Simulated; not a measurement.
## Electronic structure of ZrO in real space

```cif
data_structure
_symmetry_space_group_name_H-M 'P 1'
_symmetry_Int_Tables_number 1
_cell_length_a 5.6583
_cell_length_b 3.2668
_cell_length_c 3.2668
_cell_angle_alpha 90.000
_cell_angle_beta 125.264
_cell_angle_gamma 90.000
_cell_volume 49.31
loop_
_atom_site_label
_atom_site_type_symbol
_atom_site_fract_x
_atom_site_fract_y
_atom_site_fract_z
_atom_site_occupancy
Zr1 Zr 0.50856 0.50000 0.99293 1
Zr2 Zr 0.00856 0.00000 0.99293 1
O1 O 0.99356 0.49740 0.48612 1
O2 O 0.49356 0.99740 0.48612 1
```

Space group P1; changed on purpose from its base cell (atoms moved at random by about 0.1 A); not relaxed (largest force 0.5 eV/Å); computed pressure about −8 GPa in this cell.

Theory: Kohn-Sham DFT of a periodic cell, PBE with D3(BJ), spin-orbit coupling, built-in PAW.

In a PAW calculation such maps are meaningful between the atoms, not at the nuclei.

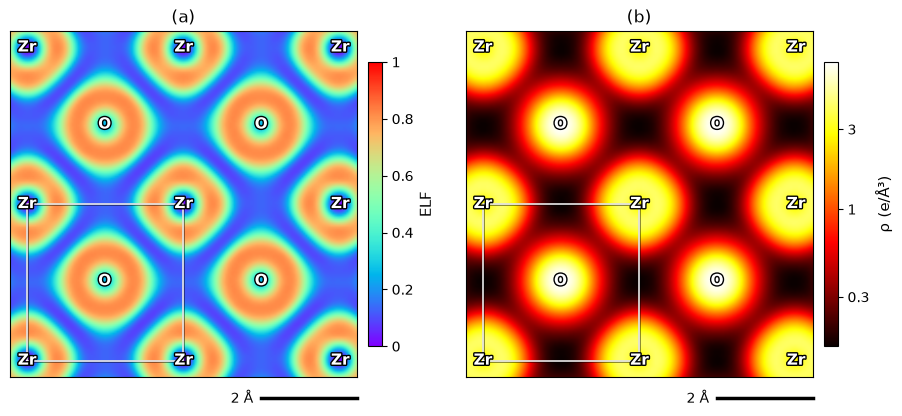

Figure 1. (a) electron localisation function; (b) valence charge density (pseudo) on the (100) plane of the standardised cell.

What do the fields say about this system?

Answer.
- The section cuts through Zr and O sites.
- Zr–O (2.29 Å): ρ at the midpoint is about 0.39 e/Å³; the ELF peaks at about 0.80 in the valence shell of O, 0.6 Å from its nucleus, and drops to about 0.10 between the two atoms; no localised pair shows between them.
- Zr–O (2.32 Å): ρ is about 0.35 e/Å³ halfway; the ELF peaks at about 0.80 in the valence shell of O, 0.6 Å from its nucleus, and drops to about 0.10 between the two atoms (no shared electron pair shows on this line).
- Between the atoms the lowest density in this plane is 0.15 e/Å³.
- The features right at Zr lie inside the PAW spheres, where the map follows smoothed inner orbitals and isn't to be read closely.

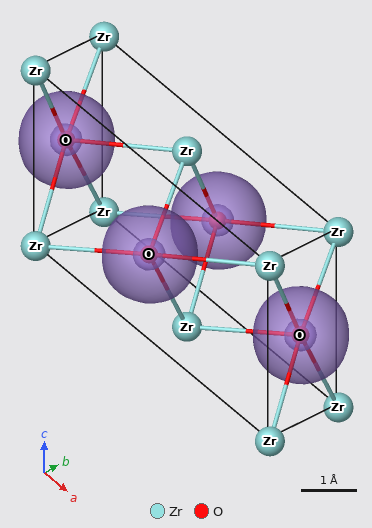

Figure 2. Isosurface of the electron localisation function at 0.6 (purple), seen slightly off an axis. Core shells and regions of very low density are left out. Sticks mark near contacts.

Identify the bonds, lone pairs and shells in this picture.

Answer. The surface consists of two regions wrapped around O (the valence shell of each), counted in one cell of 4 atoms. Regions shared between cells count once. Along the contacts the grid gives the following. Zr–O (2.24 Å): the ELF peaks at about 0.80 in the valence shell of O, 0.6 Å from its nucleus, and drops to about 0.10 between the two atoms: no localised pair shows between them.

Run time: the run behind this (2 atoms in its input) took 55 s (wall time) on one thread of Intel Xeon 6975P-C (Granite Rapids). Launch command: `dft run input.yaml --threads 1 --pin off --max-ram 2560MiB --backend cpu --events-out ev --progress --plain --runs-dir out`. The host was shared, so the time is rough. The program was a development build.
